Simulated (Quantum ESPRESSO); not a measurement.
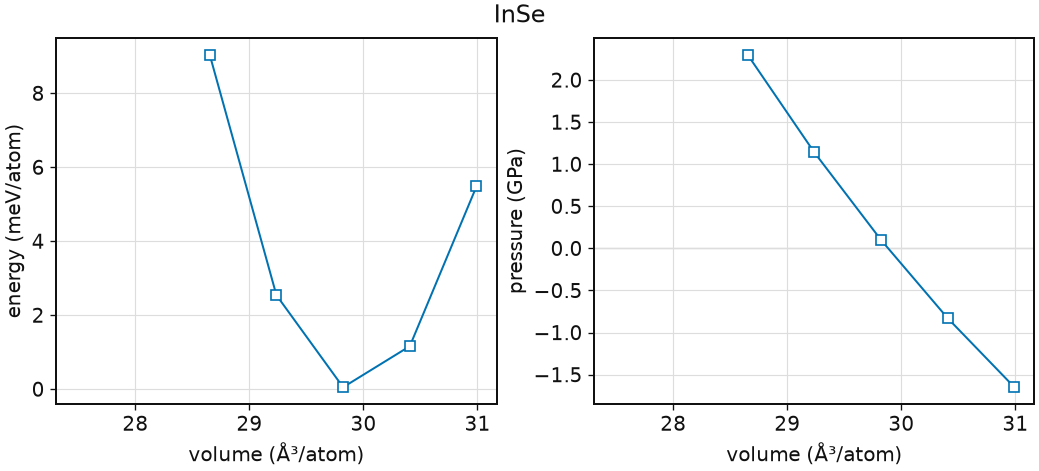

The picture above shows the energy and pressure against volume for InSe, space group R3m (No. 160).

Cell as given: a = 8.750 Å, b = 8.750 Å, c = 8.750 Å, α = 26.43°, β = 26.43°, γ = 26.43°; 4 atoms.

How it was computed, with Quantum ESPRESSO 7.5: plane-wave DFT, no spin polarisation; energies at scaled volumes of the given cell, shape and fractions fixed, counted from the fit's minimum, third-order Birch-Murnaghan fit. Level: r2SCAN.

```tsv
setting	value
k mesh	3×3×3
occupations	Fermi–Dirac
smearing width	0.05 eV
potentials	SG15 PBE 1.2
wave cutoff	952.4 eV
density cutoff	3810 eV
```

The points at volume 27.48 Å³/atom and 28.07 Å³/atom are left out of the plot. What values does the calculation give there?

```csv
volume (Å³/atom),energy (meV/atom),pressure (GPa)
27.48,36.01,5.05
28.07,20.01,3.60
```

Note: coarse k mesh; potentials made for another functional; shape and atomic fractions are frozen while scaling, which makes layered, chain and framework solids too stiff.

Wall time of the runs with 4 atoms in the input, where recorded: r2SCAN single point (3 runs), 2.5 to 2.6 min each; r2SCAN equation of state, 19 min. They ran on 4 MPI ranks of Intel Xeon 6975P-C (Granite Rapids). The times give a sense of scale, and aren't a controlled comparison. The hosts were shared, so the times are rough.
